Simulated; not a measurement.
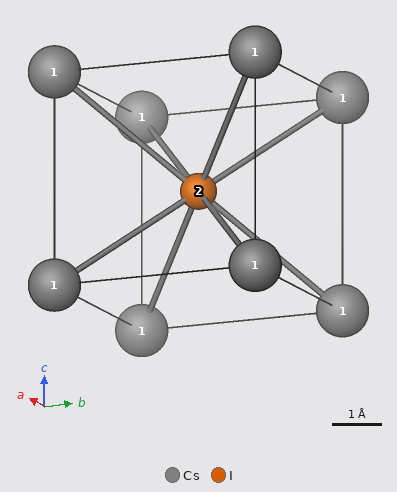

The structure as given in the input (ball-and-stick view of the cell of the calculation, seen at an oblique angle; atoms are numbered from 1 in the order of the input). An atom can appear more than once, as a periodic image. Near neighbours in the periodic cell (some may lie outside the picture): Cs has 8 I at 3.91 Å; I has 8 Cs at 3.91 Å.

Single-point calculation, with input and output: CsI

CsI (Pm-3m, 2 atoms in the cell), computed with DFT, r2SCAN, plane waves, PAW, no spin polarisation.

The structure derives from an entry of the Crystallography Open Database. Figures and captions count atoms from 1; the log counts them from 0 in places.

**Input file**
```yaml
crystal:
  lattice:
    - [4.5149220656, 0.0, 0.0]
    - [0.0, 4.5149220656, 0.0]
    - [0.0, 0.0, 4.5149220656]
  atoms:
    - { symbol: Cs, position: [0.0, 0.0, 0.0] }
    - { symbol: I, position: [0.5, 0.5, 0.5] }
basis:
  ecutwfc: 500
  xc_grid: 3
kpoints:
  mp_grid: { grid: [6, 6, 6] }
hamiltonian:
  xc: r2scan
scf:
  occupations: { method: gaussian, width: 0.02 }
output:
  forces: true
  eigenvalues: true
  stress: true
```

Machine: 1 thread of Arm Neoverse V1, 24 GiB of memory available, shared host.

Launch command:
```bash
dft run input.yaml --threads 1 --pin off --max-ram 2560MiB --backend cpu --events-out ev --progress --plain --runs-dir out
```

**Log**
```
Engine: dft, aarch64-unknown-linux-gnu
Pseudopotentials: kind: paw
Pseudopotential: Cs, paw, valence charge 9, recommended cutoff 500 eV (meta_gga), Cs.paw
Pseudopotential: I, paw, valence charge 17, recommended cutoff 500 eV (meta_gga), I.paw
Functional definition: r2SCAN
  parameter k0 = 0.174
  parameter k1 = 0.065
  parameter a1 = 4.9479
  exchange = r2scan_x(k0 = k0, k1 = k1, a1 = a1)
  correlation = r2scan_c
Crystal: 2 atoms, lattice volume = 92.035 Å³
Basis set: ecut = 500 eV, 2325 PW (Γ), exchange–correlation on 108×108×108 points (27 copies of the dense FFT grid, shifted against one another)
Bands: 17, of which v1, the nominal top of the filled ones, is band 13 counted from 1 (12 counted from 0)
Symmetry: 48 space group operations
Space group: Pm-3m (ITA 221), of the structure as read, at distance tolerance 4.5e-5 Å
k-points: 20 of 216
Non-local potential: Cs, projectors of the file, l = 0: 3, l = 1: 2, l = 2: 2, l = 3: 2
Non-local potential: I, projectors of the file, l = 0: 2, l = 1: 2, l = 2: 2, l = 3: 2
PAW form: soft (Blöchl's): semilocal exchange-correlation on the pseudo side does not see the compensation charge
PAW frozen core: Cs, regenerated for the run's functional (the file was generated under x = pbe(κ = 0.804, μ = 0.2195149727645171), c = pbe(β = 0.06672455060314922))
PAW frozen core: I, regenerated for the run's functional (the file was generated under x = pbe(κ = 0.804, μ = 0.2195149727645171), c = pbe(β = 0.06672455060314922))
PAW one-centre angular grid: Cs, 302 points (default); XC on 160 Gauss nodes
PAW one-centre angular grid: I, 590 points (default); XC on 160 Gauss nodes
Initial density: superposition of atomic densities (neutral atoms: chi_scale 0, normalization atom), corrected by the library's trained network
Initial wavefunctions: pseudopotential atomic-orbital guess
Functional: x = r2scan, c = r2scan; τ floored in thin density (d = 2e-4 eV/Å³)
SCF iter   1: F=—  HF=-13217.479339 eV  |F-HF|=—  |Δ(HF+E_count)|=         —  Δρ=2.53e-3  dr2=6.48e-3  dr2_τ=7.15e-4  ethr=1.77e-3  ⟨swp⟩=7.2  Hψ=1987  notcnv=0
preconditioner: auto → Resta (q_TF=auto, 2.210 Å⁻¹)  ε∞=2.6  [insulator: Δε(μ)=4.622 eV  Ē_g=11.622 eV  σ=0.020 eV  W_gap=1.00  n_scr=18 (ndim 8)  ℏωp=14.5 eV  f_vac=0.015  D(μ)=0.00/eV (n_scr^D=0)  ε∞_Penn≈2.6]
SCF iter   2: F=—  HF=-13217.492548 eV  |F-HF|=—  |Δ(HF+E_count)|=   1.32e-2  Δρ=1.25e-3  dr2=1.68e-3  dr2_τ=7.31e-5  ethr=2.49e-5  ⟨swp⟩=3.1  Hψ=820  notcnv=0
SCF iter   3: F=—  HF=-13217.492142 eV  |F-HF|=—  |Δ(HF+E_count)|=   4.06e-4  Δρ=2.27e-4  dr2=4.94e-5  dr2_τ=5.88e-6  ethr=6.46e-6  ⟨swp⟩=2.8  Hψ=699  notcnv=0
SCF iter   4: F=—  HF=-13217.492176 eV  |F-HF|=—  |Δ(HF+E_count)|=   3.44e-5  Δρ=1.20e-4  dr2=2.09e-5  dr2_τ=1.96e-7  ethr=1.90e-7  ⟨swp⟩=2.5  Hψ=686  notcnv=0
SCF iter   5: F=—  HF=-13217.492171 eV  |F-HF|=—  |Δ(HF+E_count)|=   5.58e-6  Δρ=3.50e-5  dr2=1.73e-6  dr2_τ=3.28e-8  ethr=8.03e-8  ⟨swp⟩=2.0  Hψ=600  notcnv=0
SCF iter   6: F=-13217.492171 eV  HF=-13217.492171 eV  |F-HF|=2.80e-8  |Δ(HF+E_count)|=   4.45e-8  Δρ=3.60e-6  dr2=1.80e-8  dr2_τ=4.25e-10  ethr=3.85e-10  ⟨swp⟩=5.0  Hψ=1914  notcnv=0
SCF 1 converged in 6 iterations: F = -13217.492171 eV  dr2 = 1.80e-8
  greatest PAW one-centre occupation: 0.999 electrons in one spin orbital (limit 2), on the I atom at site 1 (counted from 0), in its partial waves of l = 2
SCF converged after 6 iterations
Free energy (F): -13217.492171 eV
Harris-Foulkes:  -13217.492171 eV  (|F-HF|=2.80e-8)
Internal energy: -13217.492171 eV  (E = F + TS)
E sigma→0 (E₀):  -13217.492171 eV
Fermi energy:    6.282142 eV
--- Per-component energies (eV) ---
  E_band       = -445.515443
  E_kinetic    = 332.080837
  E_local      = -2408.220303  (includes V_loc(G=0)·N_el)
  E_nonlocal   = -60.760613
  E_hartree    = 1202.005038
  E_xc         = -284.520655
  E_vxc        = -278.695301  (∫ρ·V_xc dr)
  E_paw        = -9932.791357  (= ΣΔE_a)
  E_vpaw       = -448.739457  (= ΣTr[D̂ρ^β])
  E_aug_tail   = -0.000033  (compensation charges beyond the density's cutoff)
  E_vtau       = 14.810368  (kinetic-family band-sum trace: ∫τ·v_τ [+ j·A + Jᵃ·Aᵃ] dr)
  E_ewald      = -2065.408016
  E_core_change = 0.122932  (= ΣΔE_core)
  E_smearing   = -0.000000  (= −TS)
  E_closure    = -0.000000  (closes the sum)
  Σ components = -13217.492171   (vs F -13217.492171, Δ=0.00e0)
--- Forces (eV/Å), atoms counted from 1 ---
  atom   1  Cs    -0.00000000    -0.00000000    -0.00000000
  atom   2  I      0.00000000     0.00000000    -0.00000000
  max |Σ_I F_I| component: 1.81e-29 eV/Å
--- Stress (GPa, compression-positive) ---
        0.902173       0.000000       0.000000
       -0.000000       0.902173       0.000000
        0.000000       0.000000       0.902173
  P = ⅓ Tr σ = 0.9022 GPa (9.022 kbar)
--- Band table (eV; the first three rows and the last of 20) ---
  k-point 0: bands = ["-39.7572", "-39.7572", "-39.7572", "-39.7550", "-39.7550", "-16.8998", "-7.0136", "-3.2376", "-3.2376", "-3.2376", "3.9176", "3.9176", "3.9176", "8.5685", "8.5685", "8.7489", "12.4966"]
  k-point 1: bands = ["-39.7572", "-39.7572", "-39.7572", "-39.7550", "-39.7549", "-16.8922", "-7.0188", "-3.2751", "-3.2193", "-3.2193", "3.4348", "3.8759", "3.8759", "8.7430", "9.1253", "9.4351", "12.3974"]
  k-point 2: bands = ["-39.7572", "-39.7572", "-39.7572", "-39.7550", "-39.7548", "-16.8768", "-7.0322", "-3.3352", "-3.1821", "-3.1821", "2.6848", "3.7897", "3.7897", "9.2262", "10.4061", "10.7832", "12.0307"]
  k-point 19: bands = ["-39.7573", "-39.7573", "-39.7573", "-39.7546", "-39.7546", "-16.8166", "-6.6920", "-3.5130", "-3.5130", "-3.5130", "2.5990", "2.5990", "2.5990", "11.8758", "11.8758", "11.8758", "12.7116"]
```

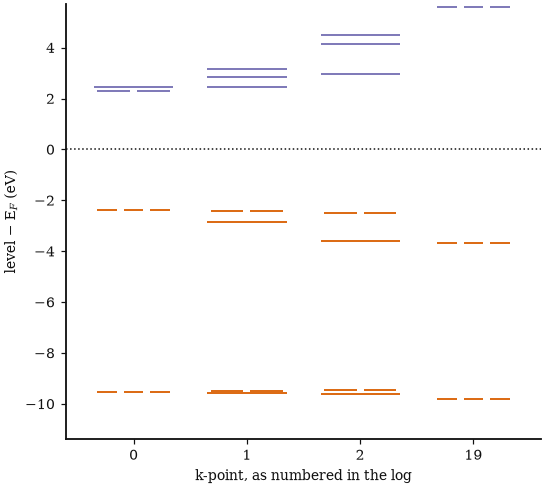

Kohn–Sham levels near the Fermi level (dotted) at the few k-points that the log prints; levels within 0.02 eV of each other stand side by side. Among these points the highest filled and lowest empty levels are 4.65 eV apart; the gap on the full mesh, 4.57 eV, has an edge at a point that isn't printed.

**Key numbers**

| quantity | value |
| --- | --- |
| outcome | converged |
| space group (tolerance 0.01 Å) | Pm-3m (221) |
| electrons treated | 26 |
| free energy | −13217.4922 eV |
| Fermi energy | 6.282 eV |
| gap on the k-point mesh | 4.57 eV |
| pressure | 0.90 GPa |
| largest force (length of the vector) | under 0.001 eV/Å |
| wall time | 5.4 s |
| peak memory | 0.44 GiB |

**Notes**

Settings chosen away from the usual ones: basis.xc_grid set to 3.
